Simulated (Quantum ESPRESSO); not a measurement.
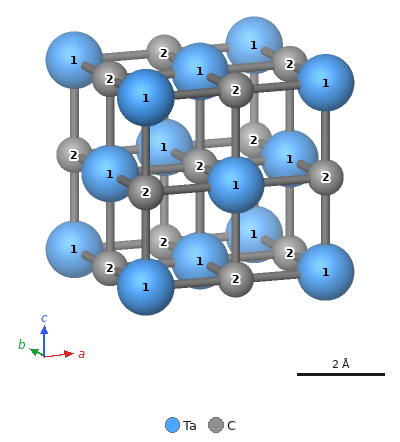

**Figure 1.** The input geometry (ball-and-stick view of the cell 4 times as large as that of the calculation, set on its symmetry axes, seen slightly off an axis; atoms are numbered from 1 in the order of the input). An atom can appear more than once, as a periodic image.

## TaC: band-structure run

- system: TaC (Fm-3m, 2 atoms in the cell)
- method: Kohn-Sham DFT of a periodic cell, rSCAN, SG15 PBE 1.2, no spin polarisation (Quantum ESPRESSO 7.5)

The structure derives from an entry of the Crystallography Open Database.

**The input**
```
&CONTROL
  calculation = 'scf'
  prefix = 'pwscf'
  outdir = './tmp'
  pseudo_dir = './pseudo'
  tprnfor = .true.
  tstress = .true.
  disk_io = 'low'
/
&SYSTEM
  ibrav = 0
  nat = 2
  ntyp = 2
  ecutwfc = 88
  nbnd = 23
  input_dft = 'rscan'
  occupations = 'smearing'
  smearing = 'fd'
  degauss = 0.00367493
  nosym = .true.
/
&ELECTRONS
  conv_thr = 1d-08
  electron_maxstep = 120
  mixing_beta = 0.5
/
ATOMIC_SPECIES
Ta   180.9479 Ta_ONCV_PBE-1.2.upf
C     12.0110 C_ONCV_PBE-1.2.upf
CELL_PARAMETERS angstrom
   0.0000000000    2.2230000000    2.2230000000
   2.2230000000    0.0000000000    2.2230000000
   2.2230000000    2.2230000000    0.0000000000
ATOMIC_POSITIONS angstrom
Ta     0.0000000000    0.0000000000    0.0000000000
C      2.2230000000    2.2230000000    2.2230000000
K_POINTS automatic
8 8 8 0 0 0
```

**File pp_density.in**
```
&INPUTPP
  prefix = 'pwscf'
  outdir = './tmp'
  filplot = 'density.dat'
  plot_num = 0
/
&PLOT
  nfile = 1
  filepp(1) = 'density.dat'
  iflag = 3
  output_format = 6
  fileout = 'density.cube'
/
```

**File pp_potential.in**
```
&INPUTPP
  prefix = 'pwscf'
  outdir = './tmp'
  filplot = 'potential.dat'
  plot_num = 11
/
&PLOT
  nfile = 1
  filepp(1) = 'potential.dat'
  iflag = 3
  output_format = 6
  fileout = 'potential.cube'
/
```

**File pp_elf.in**
```
&INPUTPP
  prefix = 'pwscf'
  outdir = './tmp'
  filplot = 'elf.dat'
  plot_num = 8
/
&PLOT
  nfile = 1
  filepp(1) = 'elf.dat'
  iflag = 3
  output_format = 6
  fileout = 'elf.cube'
/
```

**File bands.in**
```
&CONTROL
  calculation = 'bands'
  prefix = 'pwscf'
  outdir = './tmp'
  pseudo_dir = './pseudo'
  disk_io = 'low'
  verbosity = 'high'
/
&SYSTEM
  ibrav = 0
  nat = 2
  ntyp = 2
  ecutwfc = 88
  nbnd = 23
  input_dft = 'rscan'
  occupations = 'smearing'
  smearing = 'fd'
  degauss = 0.00367493
  nosym = .true.
/
&ELECTRONS
  conv_thr = 1d-08
  electron_maxstep = 120
  mixing_beta = 0.5
  diago_full_acc = .true.
  startingwfc = 'random'
/
ATOMIC_SPECIES
Ta   180.9479 Ta_ONCV_PBE-1.2.upf
C     12.0110 C_ONCV_PBE-1.2.upf
CELL_PARAMETERS angstrom
   0.0000000000    2.2230000000    2.2230000000
   2.2230000000    0.0000000000    2.2230000000
   2.2230000000    2.2230000000    0.0000000000
ATOMIC_POSITIONS angstrom
Ta     0.0000000000    0.0000000000    0.0000000000
C      2.2230000000    2.2230000000    2.2230000000
K_POINTS crystal
60
 0.0000000000  0.0000000000  0.0000000000 1
 0.0625000000  0.0000000000  0.0625000000 1
 0.1250000000  0.0000000000  0.1250000000 1
 0.1875000000  0.0000000000  0.1875000000 1
 0.2500000000  0.0000000000  0.2500000000 1
 0.3125000000  0.0000000000  0.3125000000 1
 0.3750000000  0.0000000000  0.3750000000 1
 0.4375000000  0.0000000000  0.4375000000 1
 0.5000000000  0.0000000000  0.5000000000 1
 0.5000000000  0.0625000000  0.5625000000 1
 0.5000000000  0.1250000000  0.6250000000 1
 0.5000000000  0.1875000000  0.6875000000 1
 0.5000000000  0.2500000000  0.7500000000 1
 0.4375000000  0.3125000000  0.7500000000 1
 0.3750000000  0.3750000000  0.7500000000 1
 0.3375000000  0.3375000000  0.6750000000 1
 0.3000000000  0.3000000000  0.6000000000 1
 0.2625000000  0.2625000000  0.5250000000 1
 0.2250000000  0.2250000000  0.4500000000 1
 0.1875000000  0.1875000000  0.3750000000 1
 0.1500000000  0.1500000000  0.3000000000 1
 0.1125000000  0.1125000000  0.2250000000 1
 0.0750000000  0.0750000000  0.1500000000 1
 0.0375000000  0.0375000000  0.0750000000 1
 0.0000000000  0.0000000000  0.0000000000 1
 0.0625000000  0.0625000000  0.0625000000 1
 0.1250000000  0.1250000000  0.1250000000 1
 0.1875000000  0.1875000000  0.1875000000 1
 0.2500000000  0.2500000000  0.2500000000 1
 0.3125000000  0.3125000000  0.3125000000 1
 0.3750000000  0.3750000000  0.3750000000 1
 0.4375000000  0.4375000000  0.4375000000 1
 0.5000000000  0.5000000000  0.5000000000 1
 0.5250000000  0.4500000000  0.5250000000 1
 0.5500000000  0.4000000000  0.5500000000 1
 0.5750000000  0.3500000000  0.5750000000 1
 0.6000000000  0.3000000000  0.6000000000 1
 0.6250000000  0.2500000000  0.6250000000 1
 0.5833333333  0.2500000000  0.6666666667 1
 0.5416666667  0.2500000000  0.7083333333 1
 0.5000000000  0.2500000000  0.7500000000 1
 0.5000000000  0.2857142857  0.7142857143 1
 0.5000000000  0.3214285714  0.6785714286 1
 0.5000000000  0.3571428571  0.6428571429 1
 0.5000000000  0.3928571429  0.6071428571 1
 0.5000000000  0.4285714286  0.5714285714 1
 0.5000000000  0.4642857143  0.5357142857 1
 0.5000000000  0.5000000000  0.5000000000 1
 0.4821428571  0.4821428571  0.5357142857 1
 0.4642857143  0.4642857143  0.5714285714 1
 0.4464285714  0.4464285714  0.6071428571 1
 0.4285714286  0.4285714286  0.6428571429 1
 0.4107142857  0.4107142857  0.6785714286 1
 0.3928571429  0.3928571429  0.7142857143 1
 0.3750000000  0.3750000000  0.7500000000 1
 0.6250000000  0.2500000000  0.6250000000 1
 0.5937500000  0.1875000000  0.5937500000 1
 0.5625000000  0.1250000000  0.5625000000 1
 0.5312500000  0.0625000000  0.5312500000 1
 0.5000000000  0.0000000000  0.5000000000 1
```

Launched with:
```bash
OMP_NUM_THREADS=1 pw.x -in pw.in > pw.out
OMP_NUM_THREADS=1 pp.x -in pp_density.in > pp_density.out
OMP_NUM_THREADS=1 pp.x -in pp_potential.in > pp_potential.out
OMP_NUM_THREADS=1 pp.x -in pp_elf.in > pp_elf.out
OMP_NUM_THREADS=1 pw.x -in bands.in > bands.out
```

**Log**
```
This program is part of the open-source Quantum ESPRESSO suite
     for quantum simulation of materials; please cite
         "P. Giannozzi et al., J. Phys.:Condens. Matter 21 395502 (2009);
         "P. Giannozzi et al., J. Phys.:Condens. Matter 29 465901 (2017);
         "P. Giannozzi et al., J. Chem. Phys. 152 154105 (2020);
          URL
     in publications or presentations arising from this work. More details at

     IMPORTANT: XC functional enforced from input :
     Exchange-correlation= RSCAN
                           (   0   0   0   0   0 493 494)
     Any further DFT definition will be discarded
     Please, verify this is what you really want

     G-vector sticks info
     --------------------
     sticks:   dense  smooth     PW     G-vecs:    dense   smooth      PW
     Sum         847     847    265                16529    16529    2891

     Using Slab Decomposition

     bravais-lattice index     =            0
     lattice parameter (alat)  =       5.9409  a.u.
     unit-cell volume          =     148.2672 (a.u.)^3
     number of atoms/cell      =            2
     number of atomic types    =            2
     number of electrons       =        31.00
     number of Kohn-Sham states=           23
     kinetic-energy cutoff     =      88.0000  Ry
     charge density cutoff     =     352.0000  Ry
     scf convergence threshold =      1.0E-08
     mixing beta               =       0.5000
     number of iterations used =            8  plain     mixing
     Exchange-correlation= RSCAN
                           (   0   0   0   0   0 493 494)

     celldm(1)=   5.940915  celldm(2)=   0.000000  celldm(3)=   0.000000
     celldm(4)=   0.000000  celldm(5)=   0.000000  celldm(6)=   0.000000

     crystal axes: (cart. coord. in units of alat)
               a(1) = (   0.000000   0.707107   0.707107 )
               a(2) = (   0.707107   0.000000   0.707107 )
               a(3) = (   0.707107   0.707107   0.000000 )

     reciprocal axes: (cart. coord. in units 2 pi/alat)
               b(1) = ( -0.707107  0.707107  0.707107 )
               b(2) = (  0.707107 -0.707107  0.707107 )
               b(3) = (  0.707107  0.707107 -0.707107 )

     PseudoPot. # 1 for Ta read from file:
     Ta_ONCV_PBE-1.2.upf
     Pseudo is Norm-conserving, Zval = 27.0
     Generated using ONCVPSP code by D. R. Hamann
     Using radial grid of  602 points,  8 beta functions with:
                l(1) =   0
                l(2) =   0
                l(3) =   1
                l(4) =   1
                l(5) =   2
                l(6) =   2
                l(7) =   3
                l(8) =   3

     PseudoPot. # 2 for C  read from file:
     C_ONCV_PBE-1.2.upf
     Pseudo is Norm-conserving, Zval =  4.0
     Generated using ONCVPSP code by D. R. Hamann
     Using radial grid of  602 points,  4 beta functions with:
                l(1) =   0
                l(2) =   0
                l(3) =   1
                l(4) =   1

     atomic species   valence    mass     pseudopotential
     Ta               27.00   180.94790     Ta( 1.00)
     C                 4.00    12.01100     C ( 1.00)

     No symmetry found

   Cartesian axes

     site n.     atom                  positions (alat units)
         1        Ta     tau(   1) = (   0.0000000   0.0000000   0.0000000  )
         2        C      tau(   2) = (   0.7071068   0.7071068   0.7071068  )

     number of k points=   260  Fermi-Dirac smearing, width (Ry)=  0.0037

     Number of k-points >= 100: set verbosity='high' to print them.

     Dense  grid:    16529 G-vectors     FFT dimensions: (  36,  36,  36)

     WARNING: libxc functional with ID  493 depends
      on external parameters: check the user_guide of
      QE if you need to modify them or to check their
      default values.

     Initial potential from superposition of free atoms

     starting charge      30.9037, renormalised to      31.0000
     Starting wfcs are random

     Self-consistent Calculation

     iteration #  1     ecut=    88.00 Ry     beta= 0.50
     Davidson diagonalization with overlap
     ethr =  1.00E-02,  avg # of iterations =  9.4

     total energy              =    -506.70681071 Ry
     estimated scf accuracy    <      54.33211937 Ry

     iteration #  2     ecut=    88.00 Ry     beta= 0.50
     Davidson diagonalization with overlap
     ethr =  1.00E-02,  avg # of iterations =  1.0

     total energy              =    -506.98776264 Ry
     estimated scf accuracy    <      18.78775400 Ry

     iteration #  3     ecut=    88.00 Ry     beta= 0.50
     Davidson diagonalization with overlap
     ethr =  1.00E-02,  avg # of iterations =  1.0

     total energy              =    -506.97642479 Ry
     estimated scf accuracy    <       1.08711584 Ry

     iteration #  4     ecut=    88.00 Ry     beta= 0.50
     Davidson diagonalization with overlap
     ethr =  3.51E-03,  avg # of iterations =  1.0

     total energy              =    -507.06813770 Ry
     estimated scf accuracy    <       0.00893610 Ry

     iteration #  5     ecut=    88.00 Ry     beta= 0.50
     Davidson diagonalization with overlap
     ethr =  2.88E-05,  avg # of iterations =  3.3

     total energy              =    -507.06905399 Ry
     estimated scf accuracy    <       0.00366132 Ry

     iteration #  6     ecut=    88.00 Ry     beta= 0.50
     Davidson diagonalization with overlap
     ethr =  1.18E-05,  avg # of iterations =  1.2

     total energy              =    -507.06906237 Ry
     estimated scf accuracy    <       0.00087429 Ry

     iteration #  7     ecut=    88.00 Ry     beta= 0.50
     Davidson diagonalization with overlap
     ethr =  2.82E-06,  avg # of iterations =  1.7

     total energy              =    -507.06907422 Ry
     estimated scf accuracy    <       0.00006759 Ry

     iteration #  8     ecut=    88.00 Ry     beta= 0.50
     Davidson diagonalization with overlap
     ethr =  2.18E-07,  avg # of iterations =  1.0

     total energy              =    -507.06907445 Ry
     estimated scf accuracy    <       0.00001092 Ry

     iteration #  9     ecut=    88.00 Ry     beta= 0.50
     Davidson diagonalization with overlap
     ethr =  3.52E-08,  avg # of iterations =  1.0

     total energy              =    -507.06907462 Ry
     estimated scf accuracy    <       0.00000014 Ry

     iteration # 10     ecut=    88.00 Ry     beta= 0.50
     Davidson diagonalization with overlap
     ethr =  4.56E-10,  avg # of iterations =  1.6

     total energy              =    -507.06907461 Ry
     estimated scf accuracy    <       0.00000011 Ry

     iteration # 11     ecut=    88.00 Ry     beta= 0.50
     Davidson diagonalization with overlap
     ethr =  3.58E-10,  avg # of iterations =  1.2

     total energy              =    -507.06907462 Ry
     estimated scf accuracy    <       0.00000003 Ry

     iteration # 12     ecut=    88.00 Ry     beta= 0.50
     Davidson diagonalization with overlap
     ethr =  8.87E-11,  avg # of iterations =  1.0

     End of self-consistent calculation

     Number of k-points >= 100: set verbosity='high' to print the bands.

     the Fermi energy is    29.0478 ev

!    total energy              =    -507.06907462 Ry
     estimated scf accuracy    <          6.1E-11 Ry
     smearing contrib. (-TS)   =      -0.00058922 Ry
     internal energy E=F+TS    =    -507.06848540 Ry

     The total energy is F=E-TS. E is the sum of the following terms:
     one-electron contribution =    -132.55157143 Ry
     hartree contribution      =     103.25168066 Ry
     xc contribution           =     -43.20239543 Ry
     ewald contribution        =    -434.56619919 Ry

     convergence has been achieved in  12 iterations

     Forces acting on atoms (cartesian axes, Ry/au):

     atom    1 type  1   force =     0.00000194    0.00000154    0.00000001
     atom    2 type  2   force =    -0.00000194   -0.00000154   -0.00000001

     Total force =     0.000004     Total SCF correction =     0.000005
     SCF correction compared to forces is large: reduce conv_thr to get better values

     Computing stress (Cartesian axis) and pressure

          total   stress  (Ry/bohr**3)                   (kbar)     P=      -80.27
  -0.00054563  -0.00000000   0.00000000          -80.27       -0.00        0.00
  -0.00000000  -0.00054563  -0.00000000           -0.00      -80.27       -0.00
   0.00000000  -0.00000000  -0.00054563            0.00       -0.00      -80.27

=------------------------------------------------------------------------------=
   JOB DONE.
=------------------------------------------------------------------------------=
```

**File pp_density.out**
```
This program is part of the open-source Quantum ESPRESSO suite
     for quantum simulation of materials; please cite
         "P. Giannozzi et al., J. Phys.:Condens. Matter 21 395502 (2009);
         "P. Giannozzi et al., J. Phys.:Condens. Matter 29 465901 (2017);
         "P. Giannozzi et al., J. Chem. Phys. 152 154105 (2020);
          URL
     in publications or presentations arising from this work. More details at

     ./tmp/pwscf.save/

     WARNING: libxc functional with ID  493 depends
      on external parameters: check the user_guide of
      QE if you need to modify them or to check their
      default values.

     IMPORTANT: XC functional enforced from input :
     Exchange-correlation= RSCAN
                           (   0   0   0   0   0 493 494)
     Any further DFT definition will be discarded
     Please, verify this is what you really want

     G-vector sticks info
     --------------------
     sticks:   dense  smooth     PW     G-vecs:    dense   smooth      PW
     Sum         847     847    265                16529    16529    2891

     Using Slab Decomposition

     Reading meta-gga kinetic term

     Calling punch_plot, plot_num =   0
     Writing data to file  density.dat
     Reading data from file  density.dat

     Writing data to be plotted to file density.cube
     Plot Type: 3D                     Output format: Gaussian cube

=------------------------------------------------------------------------------=
   JOB DONE.
=------------------------------------------------------------------------------=
```

**File pp_potential.out**
```
This program is part of the open-source Quantum ESPRESSO suite
     for quantum simulation of materials; please cite
         "P. Giannozzi et al., J. Phys.:Condens. Matter 21 395502 (2009);
         "P. Giannozzi et al., J. Phys.:Condens. Matter 29 465901 (2017);
         "P. Giannozzi et al., J. Chem. Phys. 152 154105 (2020);
          URL
     in publications or presentations arising from this work. More details at

     ./tmp/pwscf.save/

     WARNING: libxc functional with ID  493 depends
      on external parameters: check the user_guide of
      QE if you need to modify them or to check their
      default values.

     IMPORTANT: XC functional enforced from input :
     Exchange-correlation= RSCAN
                           (   0   0   0   0   0 493 494)
     Any further DFT definition will be discarded
     Please, verify this is what you really want

     G-vector sticks info
     --------------------
     sticks:   dense  smooth     PW     G-vecs:    dense   smooth      PW
     Sum         847     847    265                16529    16529    2891

     Using Slab Decomposition

     Reading meta-gga kinetic term

     Calling punch_plot, plot_num =  11
     Writing data to file  potential.dat
     Reading data from file  potential.dat

     Writing data to be plotted to file potential.cube
     Plot Type: 3D                     Output format: Gaussian cube

=------------------------------------------------------------------------------=
   JOB DONE.
=------------------------------------------------------------------------------=
```

**File pp_elf.out**
```
This program is part of the open-source Quantum ESPRESSO suite
     for quantum simulation of materials; please cite
         "P. Giannozzi et al., J. Phys.:Condens. Matter 21 395502 (2009);
         "P. Giannozzi et al., J. Phys.:Condens. Matter 29 465901 (2017);
         "P. Giannozzi et al., J. Chem. Phys. 152 154105 (2020);
          URL
     in publications or presentations arising from this work. More details at

     ./tmp/pwscf.save/

     WARNING: libxc functional with ID  493 depends
      on external parameters: check the user_guide of
      QE if you need to modify them or to check their
      default values.

     IMPORTANT: XC functional enforced from input :
     Exchange-correlation= RSCAN
                           (   0   0   0   0   0 493 494)
     Any further DFT definition will be discarded
     Please, verify this is what you really want

     G-vector sticks info
     --------------------
     sticks:   dense  smooth     PW     G-vecs:    dense   smooth      PW
     Sum         847     847    265                16529    16529    2891

     Using Slab Decomposition

     Reading meta-gga kinetic term

     Calling punch_plot, plot_num =   8
     Message from routine do_elf_kin:
     elf/kin + US not fully implemented
     Writing data to file  elf.dat
     Reading data from file  elf.dat

     Writing data to be plotted to file elf.cube
     Plot Type: 3D                     Output format: Gaussian cube

=------------------------------------------------------------------------------=
   JOB DONE.
=------------------------------------------------------------------------------=
```

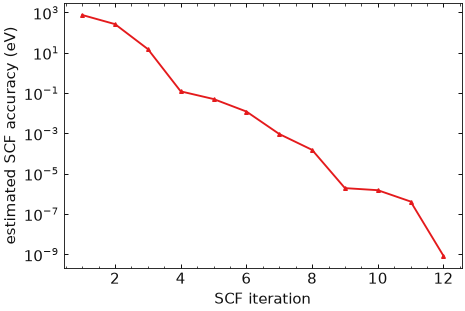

**Figure 2.** Convergence of the self-consistent field: estimated SCF accuracy against the iteration. The field takes 12 iterations in all.

**Results in brief**

```json
{"quantity": "outcome", "value": "converged"}
{"quantity": "space group (tolerance 0.01 Å)", "value": "Fm-3m (225)"}
{"quantity": "electrons treated", "value": "31"}
{"quantity": "free energy", "value": "−6899.0262 eV"}
{"quantity": "Fermi energy", "value": "29.048 eV"}
{"quantity": "gap on the k-point mesh", "value": "none (metallic)"}
{"quantity": "pressure", "value": "−8.03 GPa"}
{"quantity": "largest force (length of the vector)", "value": "under 0.001 eV/Å"}
{"quantity": "hardware", "value": "1 thread of AMD EPYC (Zen 3), 24 GiB of memory available, shared host"}
{"quantity": "wall time", "value": "8.3 min"}
{"quantity": "peak memory", "value": "0.25 GiB"}
```

**Notes**

Further notes kept with the run: potentials made for another functional. Notes on the run: SCF correction compared to forces is large. Points of doubt noted for this run: potentials made for another functional. Spin–orbit coupling is left out, which matters for Ta. The cell is under a tension of 8.0 GPa at this level, so it is not at its volume of zero pressure.
